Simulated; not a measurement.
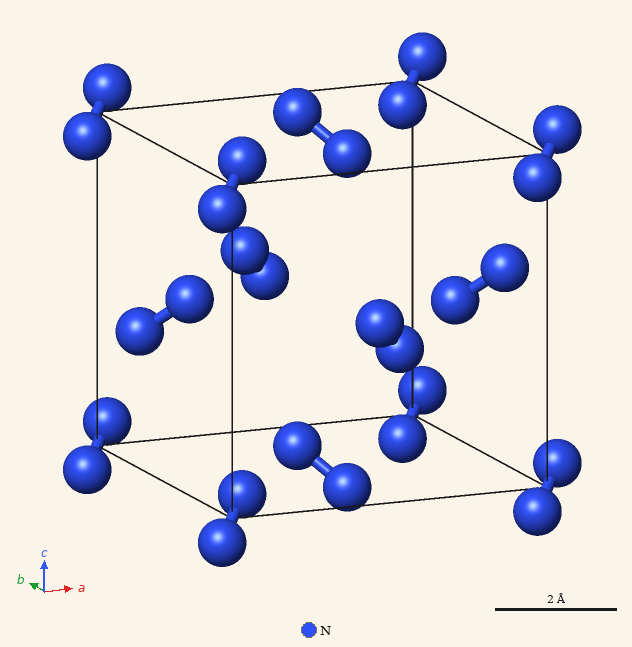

Structure drawing (ball-and-stick), viewed slightly off an axis. Lines trace the edges of the conventional unit cell. Finite groups of bonded atoms are drawn whole.

Pairs joined by sticks: N–N up to 1.65 Å (cut-off distances).

**How many atoms are there in one cell?**

8 (nitrogen), counting shared atoms by their share.

**Which of the Bravais lattices applies?**

Primitive cubic.

**What are the neighbours of N?**

One N at about 1.1 Å.

**How do the bonded atoms link up through the crystal?**

The bonds build separate N2 groups.

The structure comes from a structure listed in the Materials Project. The geometry comes from a coarse first relaxation with DFT r2SCAN, scalar-relativistic, plane waves, PAW.

Run time: the r2SCAN cell relaxation behind this (8 atoms in its input) took 14 s (wall time) on one thread (processor not recorded). The program was a development build.
